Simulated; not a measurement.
Consider AlNi.

Input file:

```
crystal:
  lattice:
    - [1.938694, -1.95319015, 0.0]
    - [1.938694, 1.95319015, 0.0]
    - [0.0, 0.0, 3.0994300413]
  atoms:
    - { symbol: Al, position: [0.0, 0.0, 0.0] }
    - { symbol: Ni, position: [0.5, 0.5, 0.5] }
basis:
  ecutwfc: 500
kpoints:
  mp_grid: { grid: [16, 16, 14] }
hamiltonian:
  xc: r2scan
scf:
  occupations: { method: gaussian, width: 0.1 }
output:
  forces: true
  stress: true
  eigenvalues: true
  write_density: true
  write_potential: true
  elf: true
  volumetric_format: npy
relax:
  adjacent_minimum: "off"
  f_tol: 0.005
  max_steps: 80
  cell: { stress_tol: 0.05 }
```

Launched as:

```sh
dft run input.yaml --threads 1 --pin off --max-ram 2560MiB --backend cpu --events-out ev --progress --plain --runs-dir out
```

Below, planes, directions and counts refer to the standardised cell (a = 2.86 Å, b = 2.86 Å, c = 2.87 Å, α = 90.00°, β = 90.00°, γ = 89.99°).

The fields are those of the run's last geometry, not of the input's.

Space group P4/mmm; a cell that goes back to a database of computed crystals (as listed there, or changed since), not necessarily the ambient phase; computed without spin polarisation.

These are results of an electronic-structure code, DFT r2SCAN, scalar-relativistic, plane waves, PAW, not measurements.

Question: What will maps of the valence pseudo-density and electron localisation function show?

Answer: Al–Ni (2.48 Å): the density is about 0.3 e/Å³ at the midpoint; the ELF is about 0.40 at the midpoint.

Question: Does the calculation make it a metal, or give it a gap?

Answer: It is metallic or semimetallic at this level of theory: no gap opens.

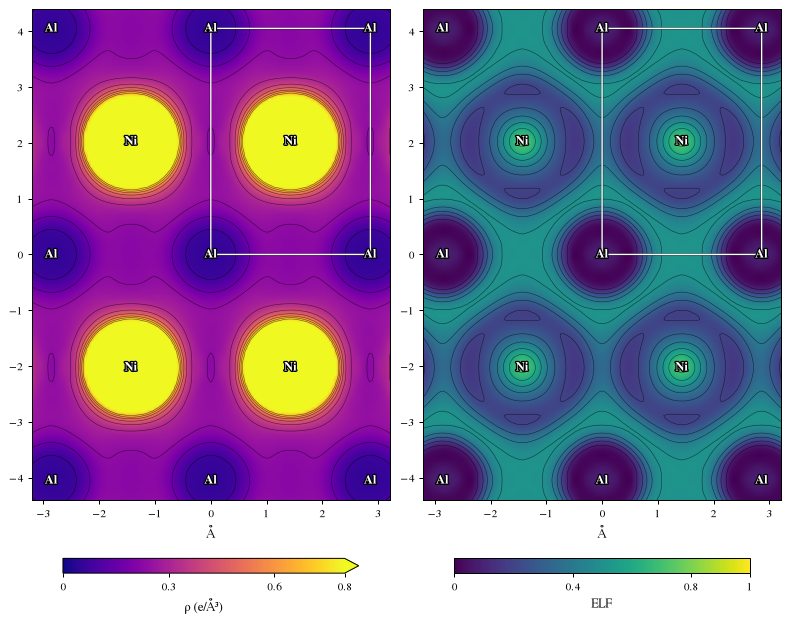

Computed valence pseudo-density and electron localisation function on the (101) plane of the standardised cell, in this order. 

Cost: a run of the r2SCAN cell relaxation behind this (2 atoms in its input) took 2 min of wall time on one thread of Intel Xeon Platinum 8488C (Sapphire Rapids), with a peak memory of 0.66 GiB. The host was shared with other jobs. The program was a development build.
